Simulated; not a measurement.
# Energy of TiO2 along a shift of atoms along one path

System: TiO2 (P1, 9 atoms in the cell).
Method: DFT r2SCAN, scalar-relativistic, plane waves, PAW, no spin polarisation.

The 6 runs differ only in the geometry, by a shift of atoms along one path in a fixed cell. The shift s is measured from run 4: O5 moves along the Cartesian direction (0.71, −0.71, 0.00), and O4, O6, O7, O8 and O9 with it in fixed proportion. The structure derives from an entry of the Crystallography Open Database.

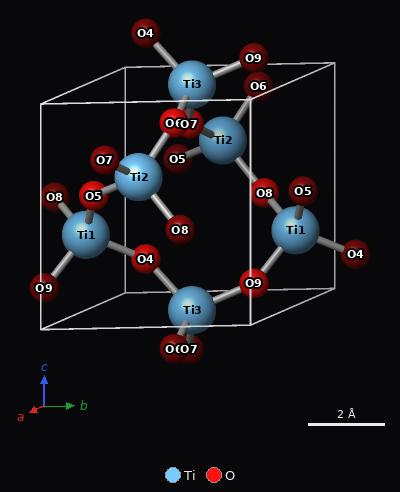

Figure 1. The structure of run 4 (ball-and-stick view of the cell of the calculation, seen slightly off an axis; neighbours outside the cell are drawn fainter; atoms are numbered from 1 in the order of the input). An atom can appear more than once, as a periodic image.

## Input of run 4
```yaml
crystal:
  lattice:
    - [5.5619881362, 0.0, 0.0]
    - [-2.7809940681, 4.8168230215, 0.0]
    - [0.0, 0.0, 6.0602254533]
  atoms:
    - { symbol: Ti, position: [0.4661652404, 0.0, 0.3333333333] }
    - { symbol: Ti, position: [0.0, 0.4661652404, 0.6666666667] }
    - { symbol: Ti, position: [0.5338347596, 0.5338347596, 0.0] }
    - { symbol: O, position: [0.4202856513, 0.2680677013, 0.2136009961] }
    - { symbol: O, position: [0.7296056212, 0.1435346716, 0.5469343295] }
    - { symbol: O, position: [0.8541386509, 0.5773876712, 0.8802676628] }
    - { symbol: O, position: [0.2730809944, 0.4152723582, 0.7863990039] }
    - { symbol: O, position: [0.1485479647, 0.7245923281, 0.4530656705] }
    - { symbol: O, position: [0.5824009643, 0.8491253578, 0.1197323372] }
basis:
  ecutwfc: 500
kpoints:
  mp_grid: { grid: [6, 6, 4] }
hamiltonian:
  xc: r2scan
scf:
  occupations: { method: gaussian, width: 0.05 }
output:
  forces: true
  stress: true
  eigenvalues: true
```

Command:
```bash
dft run input.yaml --threads 2 --pin off --max-ram 5120MiB --backend cpu --events-out ev --progress --plain --runs-dir out
```

Run 3 differs from it as follows:
```diff
-    - { symbol: O, position: [0.4202856513, 0.2680677013, 0.2136009961] }
-    - { symbol: O, position: [0.7296056212, 0.1435346716, 0.5469343295] }
-    - { symbol: O, position: [0.8541386509, 0.5773876712, 0.8802676628] }
-    - { symbol: O, position: [0.2730809944, 0.4152723582, 0.7863990039] }
-    - { symbol: O, position: [0.1485479647, 0.7245923281, 0.4530656705] }
-    - { symbol: O, position: [0.5824009643, 0.8491253578, 0.1197323372] }
+    - { symbol: O, position: [0.4162557278, 0.2790776571, 0.2136009961] }
+    - { symbol: O, position: [0.7255756977, 0.1545446274, 0.5469343295] }
+    - { symbol: O, position: [0.8501087274, 0.588397627, 0.8802676628] }
+    - { symbol: O, position: [0.2690510709, 0.426282314, 0.7863990039] }
+    - { symbol: O, position: [0.1445180412, 0.7356022839, 0.4530656705] }
+    - { symbol: O, position: [0.5783710408, 0.8601353136, 0.1197323372] }
```

## Results, with one run withheld

```tsv
run	shift s of O5 (Å)	free energy per atom, from the lowest run given (meV)	pressure (GPa)	gap on the mesh (eV)	force along the path (eV/Å)
1	−0.1250	31.92	0.89	4.10	6.109
2	−0.1000	17.06	0.51	4.09	4.594
3	−0.0750	?	?	?	?
4	0.0000	0.00	0.07	4.06	−1.593
5	0.0500	18.08	0.54	4.08	−4.967
6	0.0750	34.38	0.96	4.09	−6.781
```

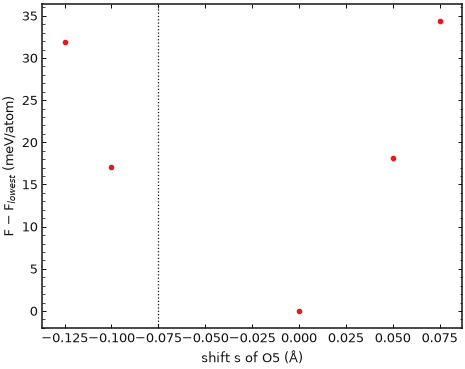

Figure 2. Free energy per atom of the runs given; the dotted line marks run 3.

Fit the runs given and predict run 3.

A cubic polynomial in the coordinate, fitted to the 5 runs given, misses them by at most 0.08 meV per atom. With x = s + 0.0200, it reads F = −2.2036 + 35.899 x + 3559.2 x² + 1182.9 x³ (meV per atom). At run 3 it gives 6.39 meV per atom, and the run itself gives 6.40. The slope of the fit gives a force −dF/ds of 3.104 eV/Å along the path (summed over the atoms that move), and the printed forces give 3.079 eV/Å. The fit has its minimum at s = −0.0251 Å. The gap on the mesh lies between 4.06 eV (run 4) and 4.10 eV (run 1); run 3 has 4.07 eV. These are gaps of this functional on this mesh, which can miss the band edges; they aren't the measured gap.

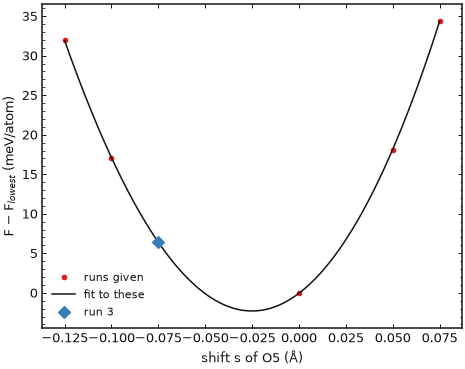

Figure 3. The fit and the withheld run.

## Output, shortened to warnings, some set-up lines, iterations and results (run 3)
```
Basis set: ecut = 500 eV, 4109 PW (Γ), exchange–correlation on 180×180×180 points (64 copies of the dense FFT grid, shifted against one another)
Symmetry: 1 space group operations
k-points: 76 of 144 (time reversal used)
Initial density: superposition of atomic densities (neutral atoms: chi_scale 0, normalization atom), corrected by the library's trained network
[...]
SCF iter   1: F=—  HF=-10937.701067 eV  |F-HF|=—  |Δ(HF+E_count)|=         —  Δρ=1.96e-2  dr2=7.24e-1  dr2_τ=5.91e-1  ethr=1.77e-3  ⟨swp⟩=5.1  Hψ=13302  notcnv=0
SCF iter   2: F=—  HF=-10937.721621 eV  |F-HF|=—  |Δ(HF+E_count)|=   2.06e-2  Δρ=1.20e-2  dr2=1.48e-1  dr2_τ=5.15e-2  ethr=1.01e-3  ⟨swp⟩=3.6  Hψ=7154  notcnv=0  defer=236
SCF iter   3: F=—  HF=-10937.697307 eV  |F-HF|=—  |Δ(HF+E_count)|=   2.43e-2  Δρ=3.09e-3  dr2=8.29e-3  dr2_τ=8.33e-4  ethr=2.05e-4  ⟨swp⟩=2.1  Hψ=5015  notcnv=0  defer=160
SCF iter   4: F=—  HF=-10937.697694 eV  |F-HF|=—  |Δ(HF+E_count)|=   3.87e-4  Δρ=7.36e-4  dr2=5.94e-4  dr2_τ=1.06e-4  ethr=1.15e-5  ⟨swp⟩=2.0  Hψ=4996  notcnv=0  defer=160
SCF iter   5: F=—  HF=-10937.697798 eV  |F-HF|=—  |Δ(HF+E_count)|=   1.04e-4  Δρ=2.56e-4  dr2=1.01e-4  dr2_τ=1.22e-5  ethr=8.25e-7  ⟨swp⟩=2.0  Hψ=4667  notcnv=0  defer=160
SCF iter   6: F=—  HF=-10937.697800 eV  |F-HF|=—  |Δ(HF+E_count)|=   2.42e-6  Δρ=1.04e-4  dr2=2.21e-5  dr2_τ=1.88e-6  ethr=1.40e-7  ⟨swp⟩=2.0  Hψ=4857  notcnv=0  defer=160
SCF iter   7: F=—  HF=-10937.697863 eV  |F-HF|=—  |Δ(HF+E_count)|=   6.26e-5  Δρ=2.77e-5  dr2=1.80e-6  dr2_τ=1.09e-7  ethr=3.07e-8  ⟨swp⟩=2.0  Hψ=4720  notcnv=0  defer=160
SCF iter   8: F=—  HF=-10937.697864 eV  |F-HF|=—  |Δ(HF+E_count)|=   1.28e-6  Δρ=2.70e-5  dr2=1.46e-6  dr2_τ=1.23e-7  ethr=2.50e-9  ⟨swp⟩=2.0  Hψ=4750  notcnv=0  defer=160
SCF iter   9: F=-10937.697864 eV  HF=-10937.697864 eV  |F-HF|=5.23e-8  |Δ(HF+E_count)|=   7.20e-9  Δρ=4.81e-6  dr2=6.43e-8  dr2_τ=4.18e-9  ethr=1.39e-10  ⟨swp⟩=8.6  Hψ=14313  …
SCF 1 converged in 9 iterations: F = -10937.697864 eV  dr2 = 6.43e-8
SCF converged after 9 iterations
Free energy (F): -10937.697864 eV
Harris-Foulkes:  -10937.697864 eV  (|F-HF|=5.23e-8)
Internal energy: -10937.697864 eV  (E = F + TS)
E sigma→0 (E₀):  -10937.697864 eV
Fermi energy:    3.150220 eV
--- Per-component energies (eV) ---
  E_band       = -1113.171463
  E_kinetic    = 1874.338772
  E_local      = -7673.600024  (includes V_loc(G=0)·N_el)
  E_nonlocal   = 292.255993
  E_hartree    = 3055.889898
  E_xc         = -719.141674
  E_vxc        = -1036.501162  (∫ρ·V_xc dr)
  E_paw        = -4124.643119  (= ΣΔE_a)
  E_vpaw       = -752.898027  (= ΣTr[D̂ρ^β])
  E_aug_tail   = 0.006287  (compensation charges beyond the density's cutoff)
  E_vtau       = 71.441083  (kinetic-family band-sum trace: ∫τ·v_τ [+ j·A + Jᵃ·Aᵃ] dr)
  E_ewald      = -3641.851979
  E_core_change = -0.952017  (= ΣΔE_core)
  E_smearing   = -0.000000  (= −TS)
  E_closure    = 0.000000  (closes the sum)
  Σ components = -10937.697864   (vs F -10937.697864, Δ=0.00e0)
--- Forces (eV/Å), atoms counted from 1 ---
  atom   1  Ti    -0.86798215     0.55135022    -0.11599018
  atom   2  Ti    -0.81981327     0.92324118    -0.12634247
  atom   3  Ti    -0.54710811     0.64494273     0.24377391
  atom   4  O      0.36347792    -0.53173773     0.28281999
  atom   5  O      0.18669499    -0.24780161     0.09398832
  atom   6  O      0.58491621    -0.20566767    -0.35628480
  atom   7  O      0.51513398    -0.20782787     0.13540339
  atom   8  O      0.12746045    -0.37263445     0.25449697
  atom   9  O      0.45718640    -0.55382214    -0.41186516
  max |Σ_I F_I| component: 4.26e-5 eV/Å
--- Stress (GPa, compression-positive) ---
        1.048643       0.772762       0.466704
        0.772758      -0.607889       0.500927
        0.466703       0.500927       0.265561
  P = ⅓ Tr σ = 0.2354 GPa (2.354 kbar)
```

Timing: 6 timed runs behind this (r2SCAN single point; inputs of 9 atoms) needed 92 to 94 s of wall time each (median 93 s), on 2 threads of Arm Neoverse N1. The hosts were shared, so the times are rough. The program was a development build.
